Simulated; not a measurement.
```
Cd Te
1.0
     4.67673    0.00000    0.00000
    -2.33837    4.05017    0.00000
     0.00000    0.00000    7.66549
Cd Te
2 2
Cartesian
  0.0000 2.7001 0.0017
  2.3384 1.3500 3.8344
  0.0000 2.7001 2.8729
  2.3384 1.3500 6.7056
```

Space group P6₃mc; a structure taken from a database or generated by program, which may or may not match a known phase.

Theory: DFT r2SCAN, scalar-relativistic, plane waves, PAW.

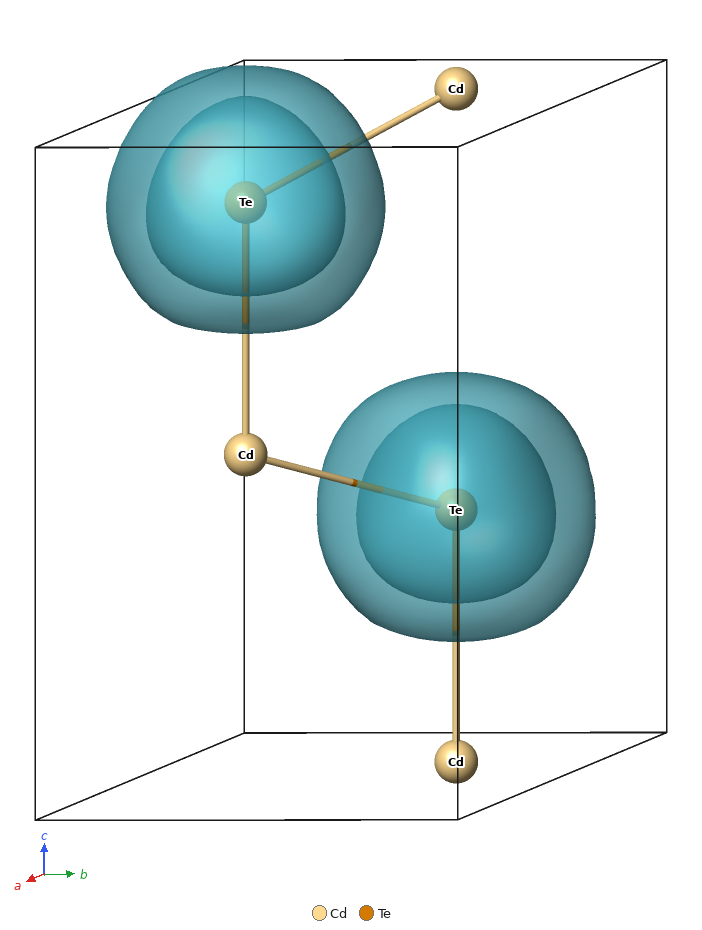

CdTe. Isosurface of the ELF at 0.6 (cyan), seen at an oblique angle. Core shells and regions of very low density are left out. Sticks mark near contacts.

What do the ELF domains correspond to?

The surface consists of two regions wrapped around Te (the valence shell of each), counted in one cell of 4 atoms. Any copies at cell faces, edges or corners count once. Along the contacts the grid gives the following. Cd–Te (2.87 Å): the ELF is about 0.50 at the midpoint and 0.15 at its lowest between the atoms.

Metal or insulator at this level of theory?

It is gapped, with a Kohn–Sham gap of 1.1 eV at the computed k-points (the band edges may lie off the mesh, which would make the gap smaller).

The r2SCAN single point behind this (4 atoms in its input) needed 3.4 min of wall time on one thread of Intel Xeon at 2.5 GHz (Skylake/Cascade Lake), with a peak memory of 1 GiB. Command: `dft run input.yaml --threads 1 --pin off --max-ram 2560MiB --backend cpu --events-out ev --progress --plain --runs-dir out`. The host was shared, and the program was a development build.
